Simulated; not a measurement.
# B3CN3O: single-point calculation

B3CN3O (slab, 8 atoms in the cell), computed with DFT, PBEsol, dispersion d3bj, plane waves, PAW, no spin polarisation.

The structure derives from a Materials Project entry. Figures and captions count atoms from 1; the log counts them from 0 in places.

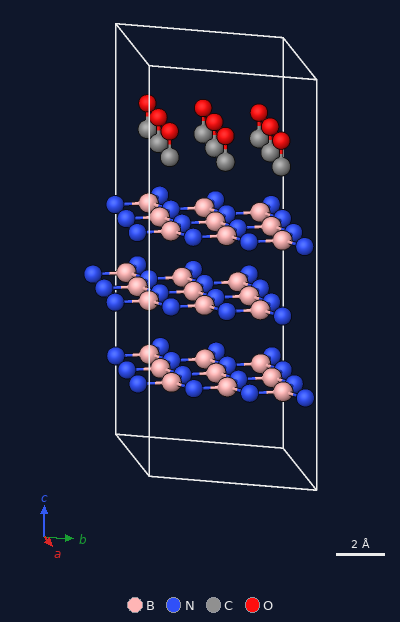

*The structure as given in the input (ball-and-stick view of the 3 × 3 repeat of the cell, with the vacuum cut short, seen slightly off an axis; bonded neighbours outside the cell are drawn too).*

Near neighbours in the crystal (not all of them lie inside the picture): B has 3 N at 1.45 Å; N has 3 B at 1.45 Å; C has 1 O at 1.13 Å; O has 1 C at 1.13 Å.

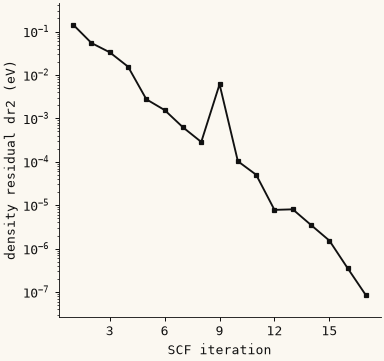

*Convergence of the self-consistent field: density residual dr2 against the SCF iteration.*

The residual comes down, with one marked jump up, by a factor of about 20, at step 9.

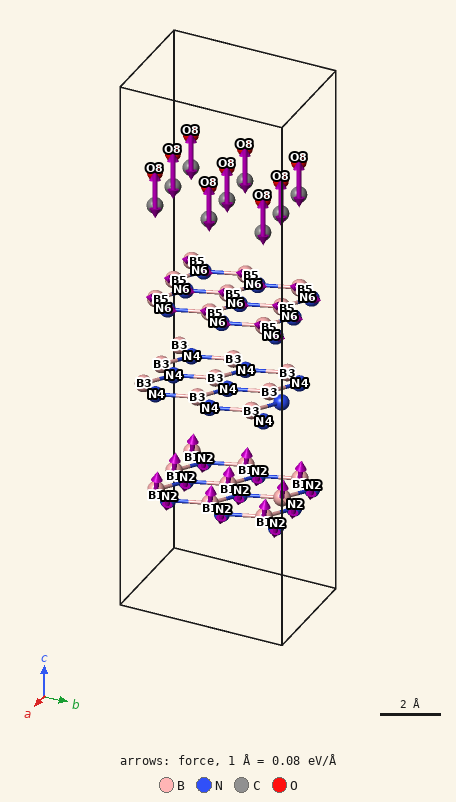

*Forces on the atoms as pink arrows (ball-and-stick view of the 3 × 3 repeat of the cell, with the vacuum cut short, seen slightly off an axis; atoms are numbered from 1 in the order of the input); the smallest are left out.*

The largest act on O8 (0.13 eV/Å); C7 (0.10 eV/Å); B1 (0.06 eV/Å). The geometry is not a stationary point of this energy.

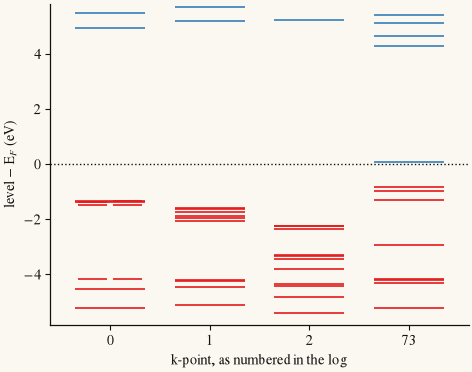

*Kohn–Sham levels near the Fermi level (dotted) at the few k-points that the log prints; levels within 0.02 eV of each other stand side by side.*

Among these points the highest filled and lowest empty levels are 0.90 eV apart; the gap on the full mesh, 0.13 eV, has an edge at a point that isn't printed.

The input that produced these results follows, with the program's output.

The input
```yaml
crystal:
  lattice:
    - [2.5051851807, 0.0, 0.0]
    - [1.2500915888, 2.1709960408, 0.0]
    - [0.0, 0.0, 26.8289643789]
  atoms:
    - { symbol: B, position: [0.4998931263, 0.4998931263, 0.3168217707] }
    - { symbol: "N", position: [0.8334068837, 0.8334068837, 0.3168217707] }
    - { symbol: B, position: [1.1689347939, 1.1570126813, 0.4399221309] }
    - { symbol: "N", position: [0.5023253949, 0.4904870124, 0.4399102986] }
    - { symbol: B, position: [0.4885648667, 0.489914436, 0.5633041867] }
    - { symbol: "N", position: [0.8221497698, 0.8230406569, 0.5632690498] }
    - { symbol: C, position: [0.4762242891, 0.4722129455, 0.6830799002] }
    - { symbol: O, position: [0.475876113, 0.4714736352, 0.7253319985] }
basis:
  ecutwfc: 420
  xc_grid: 1
kpoints:
  mp_grid: { grid: [12, 12, 1] }
hamiltonian:
  xc: pbesol
  dispersion: d3bj
scf:
  occupations: { method: gaussian, width: 0.05 }
output:
  forces: true
  eigenvalues: true
efield:
  axis: 3
  dipole_correction: true
  ramp_width: 0.04
```

Command:
```bash
dft run input.yaml --threads 1 --pin off --max-ram 2560MiB --backend cpu --events-out ev --progress --plain --runs-dir out
```

The program's output
```
Engine: dft, x86_64-unknown-linux-gnu
Pseudopotentials: kind: paw
Pseudopotential: B, paw, valence charge 3, recommended cutoff 420 eV (normal), B.paw
Pseudopotential: N, paw, valence charge 5, recommended cutoff 420 eV (normal), N.paw
Pseudopotential: C, paw, valence charge 4, recommended cutoff 420 eV (normal), C.paw
Pseudopotential: O, paw, valence charge 6, recommended cutoff 420 eV (normal), O.paw
Functional definition: PBEsol
  exchange = pbesol_x
  correlation = pbesol_c
Crystal: 8 atoms, lattice volume = 145.916 Å³
Basis set: ecut = 420 eV, 2851 PW (Γ)
Bands: 25, of which v1, the nominal top of the filled ones, is band 17 counted from 1 (16 counted from 0)
Symmetry: 1 space group operations
Space group: P1 (ITA 1), of the structure as read, at distance tolerance 5.3e-5 Å
k-points: 74 of 144 (time reversal used)
Non-local potential: B, projectors of the file, l = 0: 2, l = 1: 2, l = 2: 1
Non-local potential: N, projectors of the file, l = 0: 2, l = 1: 2, l = 2: 1
Non-local potential: C, projectors of the file, l = 0: 2, l = 1: 2, l = 2: 1
Non-local potential: O, projectors of the file, l = 0: 2, l = 1: 2, l = 2: 1
PAW form: soft (Blöchl's): semilocal exchange-correlation on the pseudo side does not see the compensation charge
PAW frozen core: B, regenerated for the run's functional, and the local potential with it (the file was generated under x = pbe(κ = 0.804, μ = 0.2195149727645171), c = pbe(β = 0.06672455060314922))
PAW frozen core: N, regenerated for the run's functional, and the local potential with it (the file was generated under x = pbe(κ = 0.804, μ = 0.2195149727645171), c = pbe(β = 0.06672455060314922))
PAW frozen core: C, regenerated for the run's functional, and the local potential with it (the file was generated under x = pbe(κ = 0.804, μ = 0.2195149727645171), c = pbe(β = 0.06672455060314922))
PAW frozen core: O, regenerated for the run's functional, and the local potential with it (the file was generated under x = pbe(κ = 0.804, μ = 0.2195149727645171), c = pbe(β = 0.06672455060314922))
PAW one-centre angular grid: B, 110 points (default); XC on 64 Gauss nodes
PAW one-centre angular grid: N, 110 points (default); XC on 64 Gauss nodes
PAW one-centre angular grid: C, 110 points (default); XC on 64 Gauss nodes
PAW one-centre angular grid: O, 110 points (default); XC on 64 Gauss nodes
Initial density: superposition of atomic densities (neutral atoms: chi_scale 0, normalization atom), corrected by the library's trained network
Initial wavefunctions: pseudopotential atomic-orbital guess
Functional: x = pbesol(κ = 0.804, μ = 0.12345679012345678), c = pbesol(β = 0.046)
SCF iter   1: F=—  HF=-2406.546739 eV  |F-HF|=—  |Δ(HF+E_count)|=         —  Δρ=7.01e-3  dr2=1.44e-1  ethr=1.77e-3  p=-0.118 e·Å  D=-1.47e-1 V/Å  ΔV_dip=3.94 eV  dr2_dipole=6.16e-2  V_vac-E_F(+/−)=7.82/3.87 eV  ⟨swp⟩=8.2  Hψ=10889  notcnv=0  defer=44
efield: sawtooth ramp at fractional position 0.0011 (placed from the atoms, in the widest stretch of the axis that holds none; the zero of the levels goes with the place), width 0.0400; the density the first Hamiltonian is built on has a dipole p = -0.118 e·Å; the dipole correction subtracts the counter field D = -1.47e-1 V/Å, which shifts the + side's vacuum level by +3.94 eV against the − side's; the planar-averaged density in the ramp window peaks in size at 9.3e-5 e/Å³
preconditioner: auto → Resta (q_TF=auto, 2.140 Å⁻¹)  ε∞=2.5  [insulator: Δε(μ)=1.803 eV  Ē_g=14.769 eV  σ=0.050 eV  W_gap=1.00  n_scr=18 (ndim 8)  ℏωp=17.9 eV  f_vac=0.478  D(μ)=0.00/eV (n_scr^D=0)  ε∞_Penn≈2.5  vacuum switching on, ρ_ref=1.6e-2 e/Å³]
SCF iter   2: F=—  HF=-2406.500690 eV  |F-HF|=—  |Δ(HF+E_count)|=   4.60e-2  Δρ=4.63e-3  dr2=5.44e-2  ethr=4.24e-4  p=-0.036 e·Å  D=-4.47e-2 V/Å  ΔV_dip=1.20 eV  dr2_dipole=1.26e-3  V_vac-E_F(+/−)=6.53/5.33 eV  ⟨swp⟩=2.8  Hψ=3817  notcnv=0  defer=205
SCF iter   3: F=—  HF=-2406.492705 eV  |F-HF|=—  |Δ(HF+E_count)|=   7.98e-3  Δρ=3.82e-3  dr2=3.32e-2  ethr=1.60e-4  p=-0.018 e·Å  D=-2.22e-2 V/Å  ΔV_dip=0.59 eV  dr2_dipole=3.92e-3  V_vac-E_F(+/−)=6.27/5.68 eV  ⟨swp⟩=2.4  Hψ=4023  notcnv=0  defer=201
SCF iter   4: F=—  HF=-2406.487993 eV  |F-HF|=—  |Δ(HF+E_count)|=   4.71e-3  Δρ=1.24e-3  dr2=1.55e-2  ethr=9.76e-5  p=0.004 e·Å  D=5.57e-3 V/Å  ΔV_dip=-0.15 eV  dr2_dipole=9.34e-3  V_vac-E_F(+/−)=5.77/5.92 eV  ⟨swp⟩=2.4  Hψ=2835  notcnv=0  defer=201
SCF iter   5: F=—  HF=-2406.488419 eV  |F-HF|=—  |Δ(HF+E_count)|=   4.26e-4  Δρ=6.81e-4  dr2=2.75e-3  ethr=4.57e-5  p=-0.011 e·Å  D=-1.41e-2 V/Å  ΔV_dip=0.38 eV  dr2_dipole=1.27e-3  V_vac-E_F(+/−)=5.90/5.52 eV  ⟨swp⟩=1.4  Hψ=2508  notcnv=0  defer=205
SCF iter   6: F=—  HF=-2406.488125 eV  |F-HF|=—  |Δ(HF+E_count)|=   2.94e-4  Δρ=3.69e-4  dr2=1.55e-3  ethr=8.09e-6  p=-0.008 e·Å  D=-9.63e-3 V/Å  ΔV_dip=0.26 eV  dr2_dipole=9.35e-4  V_vac-E_F(+/−)=5.83/5.57 eV  ⟨swp⟩=1.3  Hψ=1673  notcnv=0  defer=205
SCF iter   7: F=—  HF=-2406.487780 eV  |F-HF|=—  |Δ(HF+E_count)|=   3.45e-4  Δρ=2.30e-4  dr2=6.22e-4  ethr=4.55e-6  p=-0.003 e·Å  D=-3.67e-3 V/Å  ΔV_dip=0.10 eV  dr2_dipole=4.07e-4  V_vac-E_F(+/−)=5.76/5.67 eV  ⟨swp⟩=2.0  Hψ=1817  notcnv=0  defer=205
SCF iter   8: F=—  HF=-2406.487628 eV  |F-HF|=—  |Δ(HF+E_count)|=   1.52e-4  Δρ=1.21e-4  dr2=2.86e-4  ethr=1.83e-6  p=-0.000 e·Å  D=-5.64e-4 V/Å  ΔV_dip=0.02 eV  dr2_dipole=1.90e-4  V_vac-E_F(+/−)=5.74/5.73 eV  ⟨swp⟩=1.5  Hψ=1707  notcnv=0  defer=205
SCF iter   9: F=—  HF=-2406.487805 eV  |F-HF|=—  |Δ(HF+E_count)|=   1.77e-4  Δρ=5.06e-4  dr2=6.10e-3  ethr=8.40e-7  p=0.007 e·Å  D=8.41e-3 V/Å  ΔV_dip=-0.23 eV  dr2_dipole=4.10e-3  V_vac-E_F(+/−)=5.68/5.91 eV  ⟨swp⟩=2.4  Hψ=3127  notcnv=0  defer=199  recentre
SCF iter  10: F=—  HF=-2406.487529 eV  |F-HF|=—  |Δ(HF+E_count)|=   2.76e-4  Δρ=6.20e-5  dr2=1.03e-4  ethr=8.40e-7  p=0.002 e·Å  D=2.05e-3 V/Å  ΔV_dip=-0.05 eV  dr2_dipole=6.96e-5  V_vac-E_F(+/−)=5.73/5.79 eV  ⟨swp⟩=2.3  Hψ=2571  notcnv=0  defer=195
SCF iter  11: F=—  HF=-2406.487502 eV  |F-HF|=—  |Δ(HF+E_count)|=   2.62e-5  Δρ=4.51e-5  dr2=5.02e-5  ethr=3.04e-7  p=0.003 e·Å  D=3.15e-3 V/Å  ΔV_dip=-0.08 eV  dr2_dipole=3.37e-5  V_vac-E_F(+/−)=5.73/5.81 eV  ⟨swp⟩=1.3  Hψ=1679  notcnv=0  defer=195
SCF iter  12: F=—  HF=-2406.487487 eV  |F-HF|=—  |Δ(HF+E_count)|=   1.51e-5  Δρ=1.78e-5  dr2=7.80e-6  ethr=1.48e-7  p=0.003 e·Å  D=4.21e-3 V/Å  ΔV_dip=-0.11 eV  dr2_dipole=5.36e-6  V_vac-E_F(+/−)=5.72/5.84 eV  ⟨swp⟩=1.7  Hψ=1748  notcnv=0  defer=195
SCF iter  13: F=—  HF=-2406.487487 eV  |F-HF|=—  |Δ(HF+E_count)|=   3.77e-7  Δρ=1.92e-5  dr2=8.03e-6  ethr=2.29e-8  p=0.004 e·Å  D=5.02e-3 V/Å  ΔV_dip=-0.13 eV  dr2_dipole=5.29e-6  V_vac-E_F(+/−)=5.72/5.85 eV  ⟨swp⟩=2.0  Hψ=1883  notcnv=0  defer=195
SCF iter  14: F=—  HF=-2406.487486 eV  |F-HF|=—  |Δ(HF+E_count)|=   7.57e-7  Δρ=1.22e-5  dr2=3.49e-6  ethr=2.29e-8  p=0.004 e·Å  D=4.91e-3 V/Å  ΔV_dip=-0.13 eV  dr2_dipole=2.40e-6  V_vac-E_F(+/−)=5.72/5.85 eV  ⟨swp⟩=1.0  Hψ=1654  notcnv=0  defer=195
SCF iter  15: F=—  HF=-2406.487486 eV  |F-HF|=—  |Δ(HF+E_count)|=   3.31e-7  Δρ=7.80e-6  dr2=1.53e-6  ethr=1.03e-8  p=0.004 e·Å  D=4.83e-3 V/Å  ΔV_dip=-0.13 eV  dr2_dipole=1.04e-6  V_vac-E_F(+/−)=5.72/5.85 eV  ⟨swp⟩=1.0  Hψ=1654  notcnv=0  defer=195
SCF iter  16: F=—  HF=-2406.487486 eV  |F-HF|=—  |Δ(HF+E_count)|=   2.08e-7  Δρ=3.99e-6  dr2=3.53e-7  ethr=4.50e-9  p=0.004 e·Å  D=4.75e-3 V/Å  ΔV_dip=-0.13 eV  dr2_dipole=2.52e-7  V_vac-E_F(+/−)=5.72/5.85 eV  ⟨swp⟩=1.0  Hψ=1654  notcnv=0  defer=195
SCF iter  17: F=-2406.487486 eV  HF=-2406.487486 eV  |F-HF|=1.34e-7  |Δ(HF+E_count)|=   4.82e-8  Δρ=2.03e-6  dr2=8.39e-8  ethr=2.94e-10  p=0.004 e·Å  D=4.70e-3 V/Å  ΔV_dip=-0.13 eV  dr2_dipole=5.15e-8  V_vac-E_F(+/−)=5.72/5.85 eV  ⟨swp⟩=15.0  Hψ=9289  notcnv=0
SCF 1 converged in 17 iterations: F = -2406.487486 eV  dr2 = 8.39e-8
  greatest PAW one-centre occupation: 0.897 electrons in one spin orbital (limit 2), on the O atom at site 7 (counted from 0), in its partial waves of l = 0
SCF converged after 17 iterations
Free energy (F): -2406.487486 eV
Harris-Foulkes:  -2406.487486 eV  (|F-HF|=1.34e-7)
Internal energy: -2406.487322 eV  (E = F + TS)
E sigma→0 (E₀):  -2406.487404 eV
Entropy (-TS):   -0.000163 eV (-0.020 meV/atom)
Fermi energy:    -0.420842 eV
Dipole field:    D = 0.004344 V/Å  (p = 0.003503 e·Å, saw-weighted, corrected)
Work function:   Φ+ = 5.7243 eV   Φ− = 5.8409 eV
Levels:          The Fermi level and band energies are counted from a zero that moves with the ramp; work functions are not
--- Per-component energies (eV) ---
  E_band       = -287.549601
  E_kinetic    = 806.000746
  E_local      = -21613.728095  (includes V_loc(G=0)·N_el)
  E_nonlocal   = 252.625216
  E_hartree    = 10433.836725
  E_xc         = -390.697606
  E_vxc        = -489.006346  (∫ρ·V_xc dr)
  E_paw        = -844.290025  (= ΣΔE_a)
  E_vpaw       = -111.118170  (= ΣTr[D̂ρ^β])
  E_aug_tail   = 0.002733  (compensation charges beyond the density's cutoff)
  E_efield     = 0.000008  (sawtooth field / dipole correction)
  E_vefield    = 0.008425  (∫n·V_field dr)
  E_ewald      = 8950.250397
  E_disp       = -0.672238  (pairwise vdW)
  E_core_change = 0.184818  (= ΣΔE_core)
  E_smearing   = -0.000163  (= −TS)
  E_closure    = 0.000000  (closes the sum)
  Σ components = -2406.487486   (vs F -2406.487486, Δ=0.00e0)
--- Forces (eV/Å), atoms counted from 1 ---
  atom   1  B      0.01331038     0.00762152     0.05452569
  atom   2  N     -0.01347163    -0.00861774    -0.03295909
  atom   3  B     -0.00080444     0.00360471     0.00381230
  atom   4  N     -0.00076875    -0.00278209     0.00384765
  atom   5  B     -0.00025328    -0.02767402     0.00270111
  atom   6  N     -0.00011399     0.02622094    -0.00429226
  atom   7  C      0.00063425     0.00018426     0.09699540
  atom   8  O      0.00146030     0.00139520    -0.12587397
  max |Σ_I F_I| component: 1.24e-3 eV/Å
--- Band table (eV; the first three rows and the last of 74) ---
  k-point 0: bands = ["-25.4118", "-18.2710", "-18.0876", "-18.0151", "-10.8244", "-7.0413", "-6.4750", "-5.6555", "-4.9405", "-4.5956", "-4.5875", "-1.9152", "-1.8988", "-1.8122", "-1.7880", "-1.7741", "-1.7583", "4.5241", "5.0574", "5.4551", "5.7954", "6.4443", "6.4540", "6.7905", "7.1254"]
  k-point 1: bands = ["-25.3330", "-18.1356", "-17.9537", "-17.8827", "-10.7096", "-7.0482", "-6.3213", "-5.5270", "-4.8801", "-4.6637", "-4.6200", "-2.4714", "-2.3662", "-2.3226", "-2.1618", "-2.0532", "-2.0285", "4.7570", "5.2735", "5.6496", "5.9983", "6.0275", "6.3373", "7.0223", "7.3360"]
  k-point 2: bands = ["-25.1107", "-17.7369", "-17.5595", "-17.4927", "-10.3817", "-7.3085", "-5.8349", "-5.2458", "-4.8636", "-4.7714", "-4.2278", "-3.8792", "-3.7721", "-3.7282", "-2.7949", "-2.6853", "-2.6591", "4.7897", "5.4093", "5.9441", "6.0409", "6.2980", "6.6704", "7.5803", "7.8679"]
  k-point 73: bands = ["-24.0544", "-15.0999", "-14.9811", "-14.9491", "-9.8279", "-9.5018", "-9.3736", "-9.3393", "-8.7106", "-5.6322", "-4.7364", "-4.6271", "-4.5891", "-3.3717", "-1.7158", "-1.3828", "-1.2545", "-0.3566", "3.8521", "4.2220", "4.6876", "4.9941", "9.1063", "9.1499", "9.2710"]
```

Key numbers

| quantity | value |
| --- | --- |
| outcome | converged |
| electrons treated | 34 |
| free energy | −2406.4875 eV |
| Fermi energy | −0.421 eV |
| gap on the k-point mesh | 0.13 eV |
| largest force (length of the vector) | 0.126 eV/Å |
| hardware | 1 thread of Intel Xeon (Granite Rapids), 32 GiB of memory available, shared host |
| wall time | 19 s |
| peak memory | 0.5 GiB |

Remarks

Settings chosen away from the usual ones: basis.xc_grid set to 1; hamiltonian.xc set to pbesol (from pbe).
